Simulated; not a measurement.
The structure in question:

```
CELL_PARAMETERS angstrom
4.66047 0.00000 0.00000
-2.33023 4.03608 0.00000
0.00000 0.00000 6.22702
ATOMIC_POSITIONS crystal
Ta 0.50000 0.00000 0.00000
Ta 0.50000 0.50000 0.66667
Ta 0.00000 0.50000 0.33333
Si 0.15827 0.31655 0.00000
Si 0.84173 0.15827 0.66667
Si 0.68345 0.84173 0.33333
Si 0.84173 0.68345 0.00000
Si 0.15827 0.84173 0.66667
Si 0.31655 0.15827 0.33333
```

Question: What does this file describe?

Answer: The stoichiometry is TaSi2. Space group P6_422 (No. 181), lattice primitive hexagonal. There are 9 atoms in the cell: 3 Ta, 6 Si.

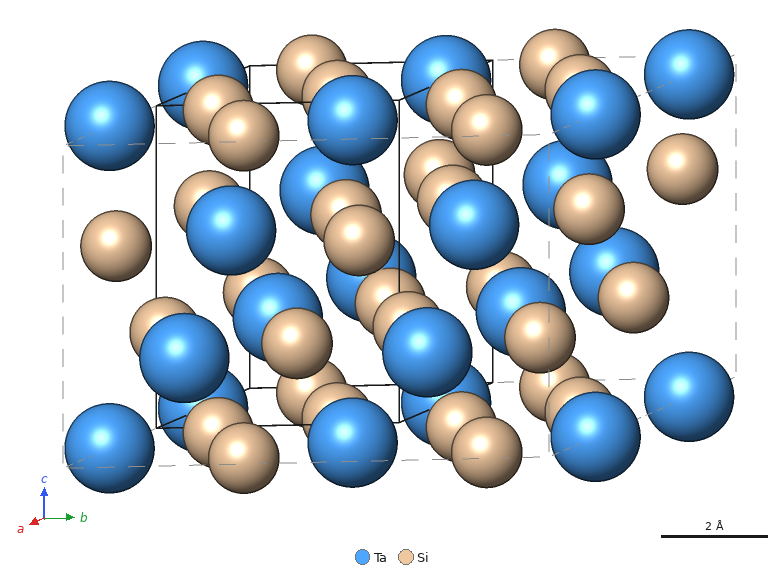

We look at a spheres-only model of the crystal slightly off an axis. The structure is repeated 2×2×1 times; solid lines mark one conventional unit cell.

The model was built from a structure as deposited in the Crystallography Open Database. The cell was then strained or its atoms displaced on purpose. It went into a calculation with the program.

At this level of theory the run's own cell isn't at rest (compressed, at 26 GPa), so its distances can differ from those at equilibrium, the more so the softer the solid.

Cost: the r2SCAN single point behind this (9 atoms in its input) needed 29 s on 2 threads of Intel Xeon Platinum 8259CL (Skylake/Cascade Lake), with a peak memory of 0.8 GiB. Launch command: `dft run input.yaml --threads 2 --pin off --max-ram 5120MiB --backend cpu --events-out ev --progress --plain --runs-dir out`. The host was shared with other jobs. The program was a development build.
